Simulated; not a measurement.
Start from this file.

```
In Sb
1.0
     6.00995    0.00000    0.00000
     0.00000    5.87101    0.00000
     0.00000    0.00000    5.60571
In Sb
4 4
Direct
  0.50000 0.14378 0.25000
  0.50000 0.85622 0.75000
  0.00000 0.64378 0.25000
  0.00000 0.35622 0.75000
  0.50000 0.65526 0.25000
  0.50000 0.34474 0.75000
  0.00000 0.15526 0.25000
  0.00000 0.84474 0.75000
```

Q: Give a crystallographic description of this input.

A: Chemical formula InSb. The structure has Cmcm (No. 63) symmetry and a base-centred orthorhombic lattice. Cell content 4 In, 4 Sb; Z = 4. Each In atom has six Sb at 2.87 to 3.04 Å around it. Sb is linked to six In at 2.87 to 3.04 Å. The bonds build a three-dimensional framework.

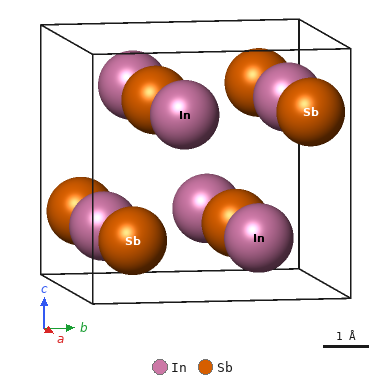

Crystal structure, spheres-only style, seen slightly off an axis. The conventional unit cell is drawn as a box. Colours: indium pink, antimony orange.

Its origin is a structure listed in the Materials Project. The cell was then strained or its atoms displaced on purpose. It was the input of a calculation with the program.

At this level of theory the cell isn't at rest (compressed, at 6 GPa), so its distances can differ from those at equilibrium, the more so the softer the solid.

The PBEsol single point behind this (4 atoms in its input) took 67 s of wall time on one thread of Arm Neoverse V1, with a peak memory of 0.78 GiB. Launch command: `dft run input.yaml --threads 1 --pin off --max-ram 2560MiB --backend cpu --events-out ev --progress --plain --runs-dir out`. The host was shared, so the time is rough. The program was a development build.
